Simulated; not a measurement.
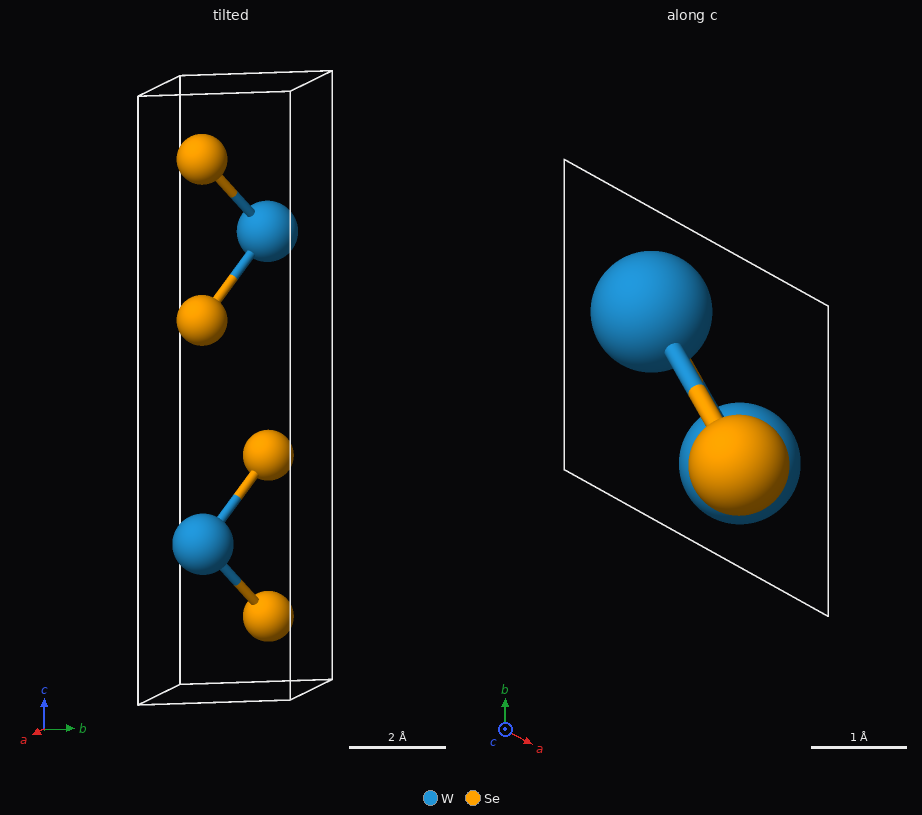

A ball-and-stick rendering, viewed slightly off an axis and along the c axis. The edges of the unit cell are marked. Cell: a = 3.181 Å, b = 3.266 Å, c = 12.847 Å, α = 90.00°, β = 90.00°, γ = 119.07°.

Summary of the structure:

Chemical formula WSe2. Strictly the space group is Cmcm (No. 63, within 0.01 Å). It is a distorted form of a primitive hexagonal structure, space group P6_3/mmc (No. 194) within 0.25 Å: 2H molybdenite (MoS₂) type. Counting shared atoms by their share gives 2 W, 4 Se, or 6 atoms. Around each W lie six Se in a trigonal prismatic arrangement at about 2.5 Å. Se is coordinated by three W in a trigonal pyramidal arrangement at about 2.5 Å. Some metal-metal contacts may not be counted. The contacts within bonding distance build WSe2 layers parallel to (001).

The starting point was a structure listed in the Materials Project. Later steps of the study changed the cell or its atoms. It went into a calculation with the program.

Time and hardware: the run behind this (6 atoms in its input, 2 SCF iterations) took 66 s on one thread of Intel Xeon 6975P-C (Granite Rapids), with a peak memory of 0.89 GiB. The host was shared, so the time is rough. The program was a development build.
